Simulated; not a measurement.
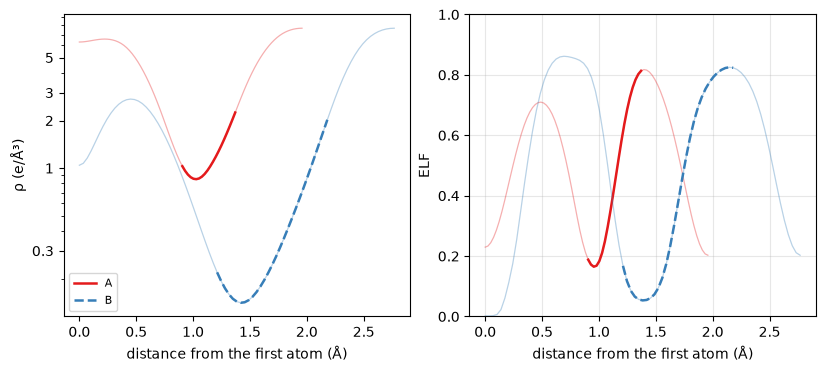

SrMoO$_{3}$. Valence charge density (pseudo) and electron localisation function along straight lines between neighbouring atoms. Thin, pale parts lie inside the atomic spheres.

Space group Pm-3m; a structure from a database of computed crystals, not necessarily the ambient phase; changed on purpose from its base cell (volume × 0.94); computed pressure about 13 GPa in this cell; computed without spin polarisation.

Level of theory: DFT PBE, scalar-relativistic, plane waves, PAW.

The density is the valence pseudo-density of a PAW calculation; it isn't the true density close to the nuclei.

### Which curve belongs to which contact (Mo–O and Sr–O)? The first atom named is at distance zero.

Curve A: Mo–O (1.96 Å): the density is about 0.88 e/Å³ at the midpoint; the ELF peaks at about 0.80 in the valence shell of O, 0.6 Å from its nucleus, and drops to about 0.15 between the two atoms (no localised pair shows between them). Curve B: Sr–O (2.77 Å): ρ at the midpoint is about 0.14 e/Å³; the ELF is about 0.05 at the midpoint; no localised pair shows between them.

Time and hardware: the PBE single point behind this (5 atoms in its input) needed 6.6 s of wall time on one thread of Arm Neoverse V2. Command: `dft run input.yaml --threads 1 --pin off --max-ram 2560MiB --backend cpu --events-out ev --progress --plain --runs-dir out`. The host was shared with other jobs. The program was a development build.
